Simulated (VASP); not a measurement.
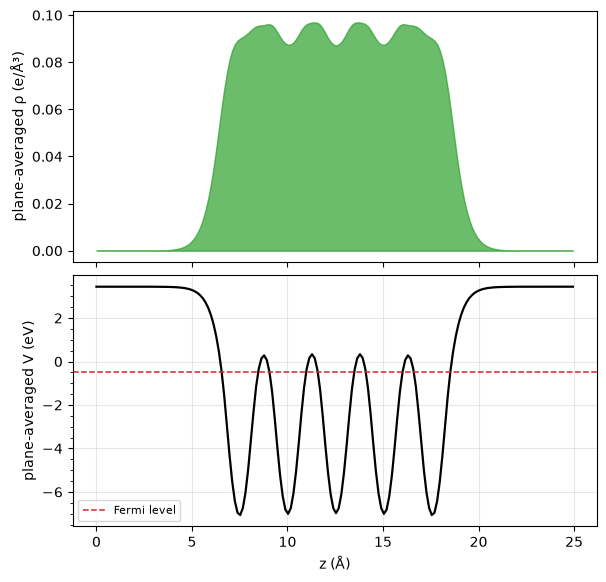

Mg (slab). Plane average of the electrostatic potential (local pseudopotential plus Hartree) felt by an electron and of the valence charge density (pseudo) across the slab.

Computed with Kohn-Sham DFT of a periodic cell, LDA, VASP PAW LDA potentials, recommended (VASP).

In a PAW calculation such maps are meaningful between the atoms, not at the nuclei.

Q: How far above the Fermi level of the calculation is the vacuum level?

A: 3.9 eV.

Q: How thick is the slab, and how wide the vacuum?

A: The outermost nuclei are 10.1 Å apart, in 5 atomic planes; the rest of the cell's height, 15.0 Å, is vacuum.

Run time: the LDA single point behind this (5 atoms in its input) took 42 s on one MPI rank of AMD EPYC 9R45 (Zen 5). Command: `mpirun -np 1 vasp_std > vasp.out`. The host was shared with other jobs.
